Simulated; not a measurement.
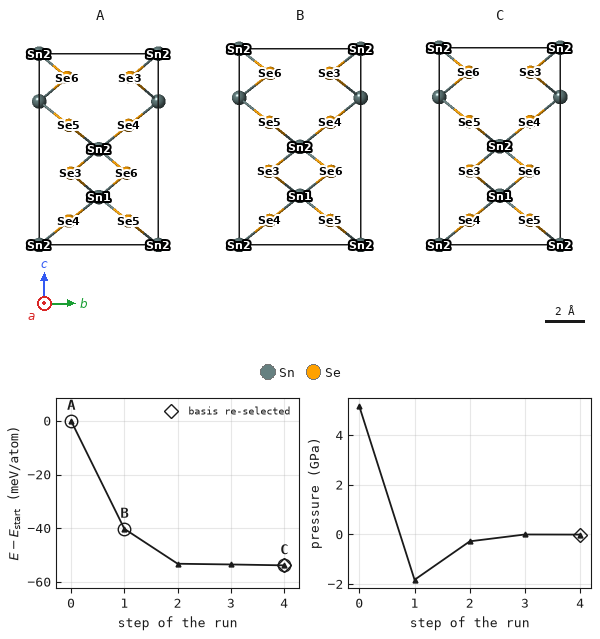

Frames of a relaxation of crystalline SnSe$_{2}$ (a generated structure, set up in I-42d) (coarse preliminary run), marked on the history of the run. The picture is a ball-and-stick view of the conventional cell (2 times the calculation's cell), seen along the a axis. Lengths and directions refer to the drawn axes.

Case: Ge → Sn on all its sites, cell and atoms relaxed.

Computed with DFT PBE, scalar-relativistic, plane waves, PAW. Set-up: plane-wave cutoff 420 eV; k-point mesh 4 × 4 × 4; occupations gaussian; smearing width 0.1 eV; no spin polarisation; cell and atoms relaxed; force threshold 0.05 eV/Å; at most 60 steps.

Question: What happens along the run?

Answer: The largest moves relative to the cell, 0.067 Å, are those of Se3, Se4, Se5 and Se6. Se5 goes along +a. Sn stays in place. The volume changes by +6.6 %, with a = b 6.253 → 6.357 Å (+1.7 %), c 10.040 → 10.354 Å (+3.1 %). Near-neighbour distances that change, for instance: Sn1–Se3 2.485 → 2.576 Å. Among the angles between lasting bonds that change: Sn1–Se5–Sn2 107.5° → 105.4°. The space group stays I-42d (No. 122). After 3 accepted moves (4 points after the start) the energy has fallen by 53.8 meV per atom. Largest force component: 1.1 eV/Å at the start, 0.0041 eV/Å at the end. The pressure goes from 5.16 to −0.01 GPa. The SCF was repeated once at an unchanged geometry on a basis and grid sized afresh for the cell, which shifted the energy by 0.3 meV per atom at most. The run took 69 s on 1 thread of Arm Neoverse V1 (shared host), peak memory 0.47 GiB. From step 0 to 1: Se atoms move most (0.14 Å), volume +6.7 %, energy −40.2 meV per atom. From step 1 to 4: Se atoms move most (0.07 Å), volume −0.1 %, energy −13.6 meV per atom.

```json
{"step": "0", "E − E(0), meV/atom": "0.00", "largest force component, eV/Å": "1.1124", "pressure, GPa": "5.16", "volume, Å³/atom": "32.711", "note": ""}
{"step": "1", "E − E(0), meV/atom": "-40.23", "largest force component, eV/Å": "0.5048", "pressure, GPa": "-1.83", "volume, Å³/atom": "34.909", "note": ""}
{"step": "2", "E − E(0), meV/atom": "-53.24", "largest force component, eV/Å": "0.0567", "pressure, GPa": "-0.28", "volume, Å³/atom": "35.059", "note": ""}
{"step": "3", "E − E(0), meV/atom": "-53.51", "largest force component, eV/Å": "0.0046", "pressure, GPa": "0.00", "volume, Å³/atom": "34.863", "note": ""}
{"step": "4", "E − E(0), meV/atom": "-53.84", "largest force component, eV/Å": "0.0041", "pressure, GPa": "-0.01", "volume, Å³/atom": "34.863", "note": "same geometry, new basis"}
```
